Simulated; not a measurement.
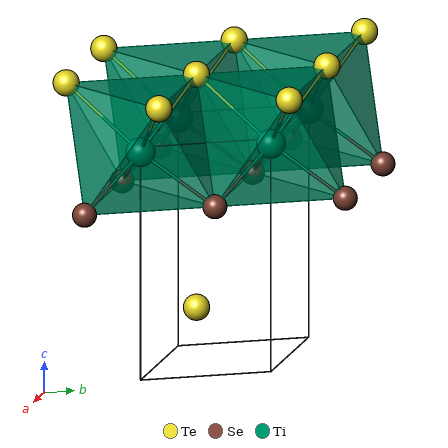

System: TiTeSe, space group P3m1 (No. 156). The picture shows the conventional cell.

Starting cell:
```cif
data_structure
_symmetry_space_group_name_H-M 'P 1'
_symmetry_Int_Tables_number 1
_cell_length_a 3.6851
_cell_length_b 3.6851
_cell_length_c 6.6348
_cell_angle_alpha 90.000
_cell_angle_beta 90.000
_cell_angle_gamma 120.000
_cell_volume 78.03
loop_
_atom_site_label
_atom_site_type_symbol
_atom_site_fract_x
_atom_site_fract_y
_atom_site_fract_z
_atom_site_occupancy
Te1 Te 0.66667 0.33333 0.25167 1
Se1 Se 0.33333 0.66667 0.76962 1
Ti1 Ti 0.00000 0.00000 0.97872 1
```

How it was computed, with an electronic-structure code: plane-wave DFT, no spin polarisation; energies at scaled volumes of the given cell, shape and fractions fixed, counted from the fit's minimum, third-order Birch-Murnaghan fit. Level: PBE.

| setting | value |
| --- | --- |
| k mesh | 8×8×4 |
| occupations | Fermi–Dirac |
| smearing width | 0.05 eV |
| potentials | built-in PAW |
| wave cutoff | 420 eV |
| density cutoff | 1680 eV |

Describe the result: the energy and pressure against volume. The volume takes the values 24.45, 24.97, 25.49, 26.01, 26.53, 27.05, 27.57 Å³/atom.

A third-order Birch–Murnaghan fit gives V0 = 26.17 Å³/atom, B0 = 65.4 GPa and B′ = 4.1. The energy is 25.98 meV/atom at volume 24.45 Å³/atom and 13.94 meV/atom at 27.57 Å³/atom; the lowest computed point is at volume 26.01 Å³/atom (0.21 meV/atom). The pressure falls from 5.12 GPa at volume 24.45 Å³/atom to −3.05 GPa at 27.57 Å³/atom, and changes sign near 26.18 Å³/atom.

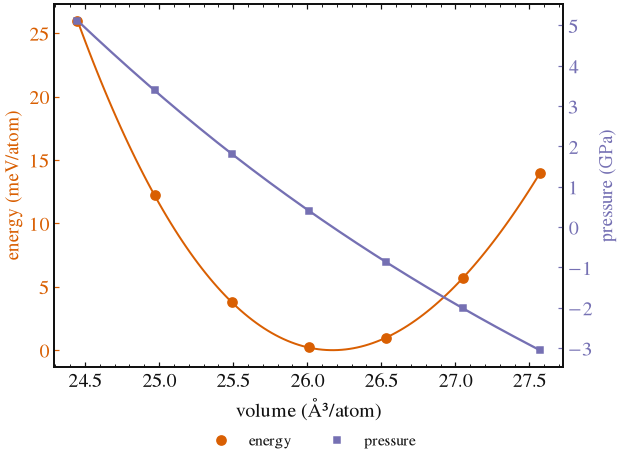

Keep in mind: the atomic fractions, and in a volume scan the shape, are frozen while scaling, which makes layered, chain and framework solids too stiff.

Cost: a run of the PBE equation of state behind this (3 atoms in its input) took 32 s of wall time on one thread of Intel Xeon at 2.3 GHz. The host was shared, so the time is rough. The program was a development build.
